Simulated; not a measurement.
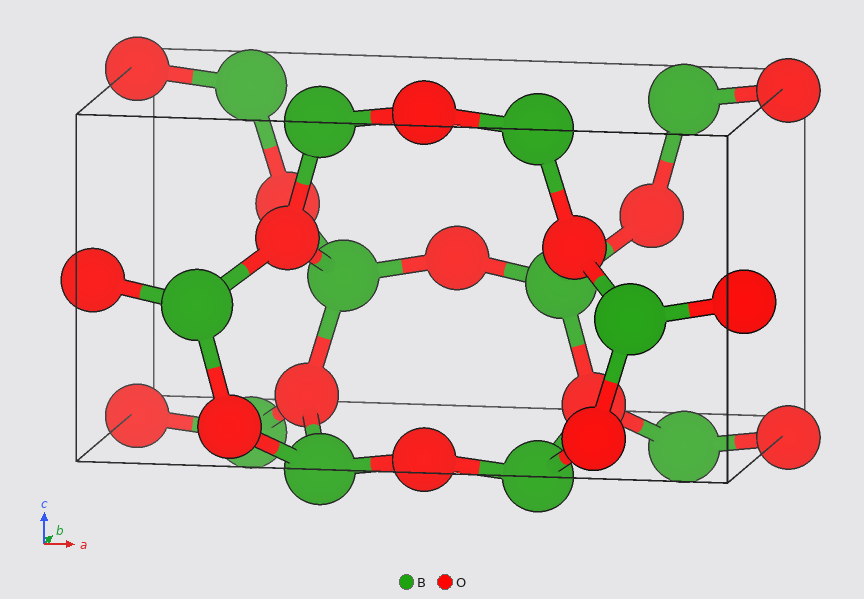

Structure drawing (ball-and-stick), viewed slightly off an axis. Atoms at the boundary of the conventional unit cell (the box) are drawn once for each face, edge or corner they touch.

The box has a = 8.021 Å, b = 4.823 Å, c = 4.254 Å, α = 90.00°, β = 90.00°, γ = 90.00°.

Bonding distances used: B–O up to 1.74 Å (cut-off distances).

The composition is B₂O₃.

What kind of lattice is this?

Answer. Base-centred orthorhombic.

Which of the 230 space groups is it?

Answer. Cmc2_1 (No. 36), with B on 8b, O on 4a and O on 8b.

How is B coordinated?

Answer. Each B has four O in a distorted tetrahedral arrangement at about 1.4 to 1.6 Å.

What extended units do the bonds make?

Answer. The bonds build a three-dimensional framework.

The starting point was a structure based on an entry of the Crystallography Open Database. It was relaxed at fixed volume with DFT PBEsol, scalar-relativistic, plane waves, PAW.

At this level of theory the run's own cell isn't at rest (stretched, at -15 GPa), so its distances can differ from those at equilibrium, the more so the softer the solid.

Time and hardware: the PBEsol fixed-volume relaxation behind this (10 atoms in its input) took 68 s (wall time) on 2 threads of Intel Xeon Platinum 8259CL (Skylake/Cascade Lake), with a peak memory of 0.47 GiB. The host was shared, so the time is rough. The program was a development build.
